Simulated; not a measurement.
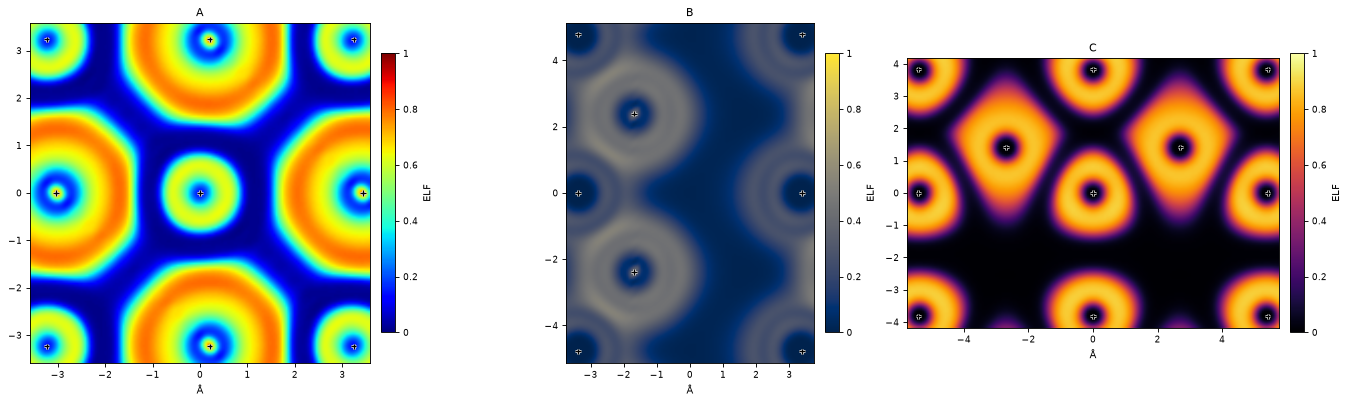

The electron localisation function of 3 systems, each on a plane through atoms (crosses mark nuclei in the plane).

All numbers below come from an electronic-structure code, DFT LDA, scalar-relativistic, plane waves, PAW.

System 1: NaI, the (110) plane of the conventional cell. Space group I4mm; changed on purpose from its base cell (atom 1 (Na) moved by (-0.200, +0.000) A along x and z).

```
CELL_PARAMETERS angstrom
0.00000 -3.23640 -3.23640
0.00000 3.23640 -3.23640
6.47280 0.00000 0.00000
ATOMIC_POSITIONS crystal
Na 0.50000 0.50000 0.46910
Na 0.00000 0.00000 0.96910
I 0.50000 0.50000 0.00000
I 0.00000 0.00000 0.50000
```

System 2: InBi, the (110) plane of the conventional cell. Space group F-43m; a cell that goes back to a database of computed crystals (as listed there, or changed since), not necessarily the ambient phase.

System 3: Rb₂S, the (100) plane of the conventional cell. Space group I4mm; changed on purpose from its base cell (all S atoms moved -0.500 Å, as atom 3 along Cartesian [0 1 0]); not relaxed (largest force 1.0 eV/Å).

```xyz
6
Lattice="-3.8250 0.0000 -3.8250 -3.8250 0.0000 3.8250 0.0000 7.6500 0.0000" Properties=species:S:1:pos:R:3 pbc="T T T"
Rb   -1.9125    1.9125   -1.9125
Rb   -1.9125    5.7375    1.9125
Rb   -1.9125    5.7375   -1.9125
Rb   -1.9125    1.9125    1.9125
S    -3.8250    3.3250    0.0000
S     0.0000    7.1500    0.0000
```

Which map belongs to which system?

Answer. Panel A is system 1, NaI: the plane holds Na and I. Na–I (3.04 Å): the ELF peaks at about 0.80 in the valence shell of I, 1.3 Å from its nucleus, and falls to about 0 next to Na: a closed-shell, largely ionic contact. Panel B is system 2, InBi: the plane holds In and Bi. In–Bi (2.93 Å): the ELF reaches about 0.55 near the midpoint. Panel C is system 3, Rb₂S: the plane holds Rb and S. Rb–S (3.05 Å): the ELF peaks at about 0.85 in the valence shell of S, 0.8 Å from its nucleus, and drops to about 0.10 between the two atoms; a largely ionic contact.

Timing: 3 timed runs behind this (LDA single point; inputs of 2 to 3 atoms) took 5 to 18 s of wall time each, on one thread (processor not recorded). Launch command: `dft run input.yaml --threads 1 --pin off --max-ram 1228MiB --backend cpu --events-out ev --progress --plain --runs-dir out`. The program was a development build.
